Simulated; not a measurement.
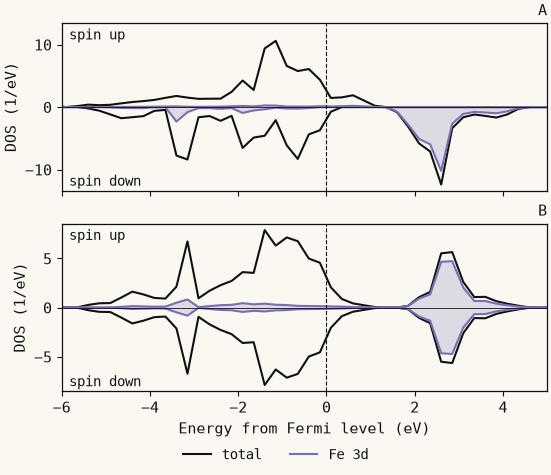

Spin-resolved densities of states of BaFeO3, space group Pm-3m, 10 atoms in the cell, a database entry, rescaled, in two magnetic states on the same cell (spin down negative; each from its own Fermi level). Level of theory: DFT with PBE, PAW plane waves, U = 6.3 eV, J = 0.43 eV on Fe d, spin-polarised, 6×6×3 k mesh, Fermi-Dirac smearing of 0.1 eV.

> Which panel is which state: antiferromagnetic and ferromagnetic?

A is ferromagnetic (net moment 8.7 μB, local moments 9.1 μB in all, metal); B is antiferromagnetic (net moment 0.0 μB, local moments 9.0 μB in all, metal). Unequal spin channels mark a net moment; equal ones mean that moments cancel or are absent.

> Which of these states is lowest in energy?

The two lowest lie within 8 meV an atom, the ferromagnetic one lower, which is too close to call at this level.

Timing: of two timed runs behind this (inputs of 10 atoms), the shorter needed 2.3 min of wall time and the longer 7 min, on 2 threads (processor not recorded). The program was a development build.
